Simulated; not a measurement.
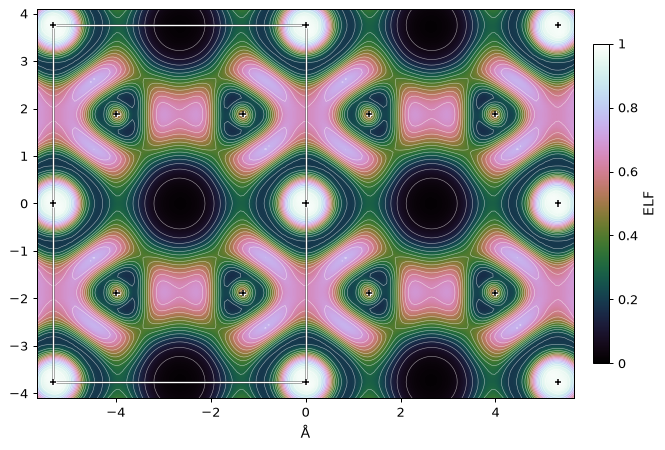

The ELF on a plane through atoms (crosses mark nuclei in the plane).

The calculation used DFT PBEsol, scalar-relativistic, plane waves, PAW.

Candidates:
A. CoSi2, a = 5.31 Å, b = 5.31 Å, c = 5.31 Å, α = 90.00°, β = 90.00°, γ = 90.00°. Space group Fm-3m; computed without spin polarisation.
B. WS2, a = 3.15 Å, b = 3.15 Å, c = 12.70 Å, α = 90.00°, β = 90.00°, γ = 120.00°. Space group P6₃/mmc; a structure from a database of computed crystals, not necessarily the ambient phase.
C. WN2, a = 5.16 Å, b = 3.00 Å, c = 5.46 Å, α = 89.91°, β = 108.36°, γ = 90.29°. Space group P-1; changed on purpose from its base cell (strain -0.0100 x Voigt [0, 0, 0, 0, 0, 1], atoms carried along).

Q: Which system is this?

A: Candidate A: CoSi2 on the (110) plane of the conventional cell, which holds Co and Si. Co–Si (2.30 Å): the ELF peaks at about 0.75 in the valence shell of Si, 0.9 Å from its nucleus, and is about 0.50 at the midpoint.

Wall time of the runs: PBEsol cell relaxation (2 runs, 3 to 6 atoms), 16 to 44 s each on 1 to 4 threads; PBEsol single point (3 atoms), 43 s on one thread. They ran on AMD EPYC 7R43 (Zen 3) or Arm Neoverse V1. This isn't a like-for-like benchmark. The hosts were shared with other jobs. The program was a development build.
